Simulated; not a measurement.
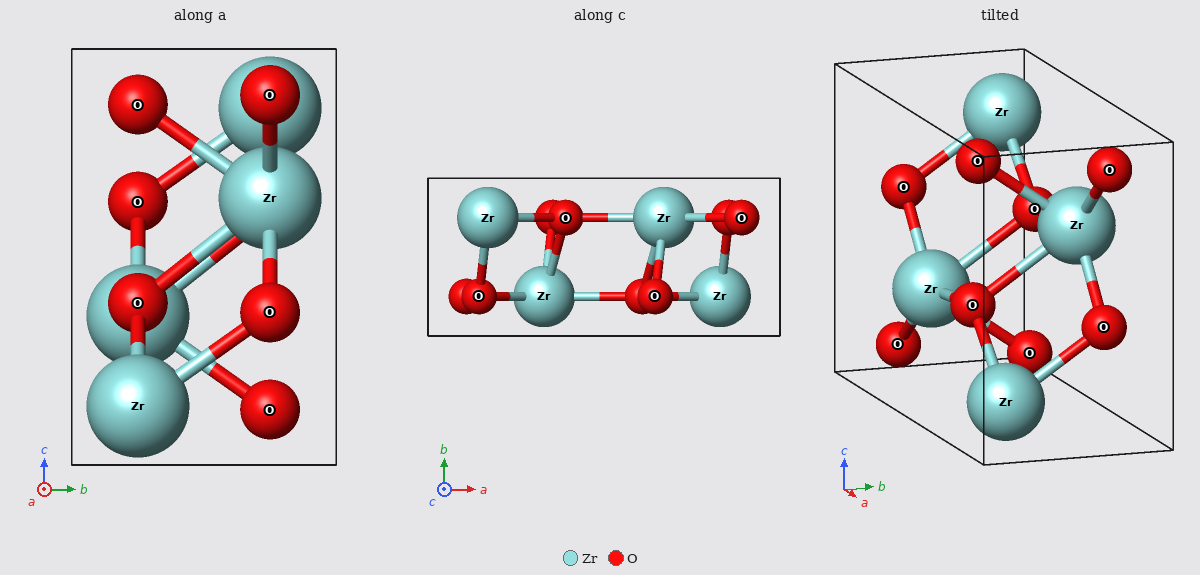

Crystal structure, ball-and-stick style, seen along the a axis, along the c axis and slightly off an axis. The conventional unit cell is outlined; an atom on or near a face, edge or corner is repeated at each equivalent position.

Connected in the drawing: O–Zr up to 2.67 Å (cut-off distances).

Question: What composition does the cell have?

Answer: ZrO2. The cell holds 4 Zr, 8 O, counting shared atoms by their share.

Question: What are the crystal system and the lattice centring?

Answer: Primitive orthorhombic.

Question: Determine the space group.

Answer: Pnma (No. 62), with Zr on 4c, O on 4c and O on 4c.

Question: Is the bonded network molecular, chain-like, layered or three-dimensional?

Answer: The bonds build a three-dimensional framework.

It derives from a structure listed in the Materials Project. This is the structure after a relaxation with DFT, PBE, plane waves, PAW.

Timing: the PBE relaxation behind this (12 atoms in its input) took 39 s on one NVIDIA H100 GPU, with 2 threads of AMD EPYC 7R13 (Zen 3). The host was shared with other jobs. The program was a development build.
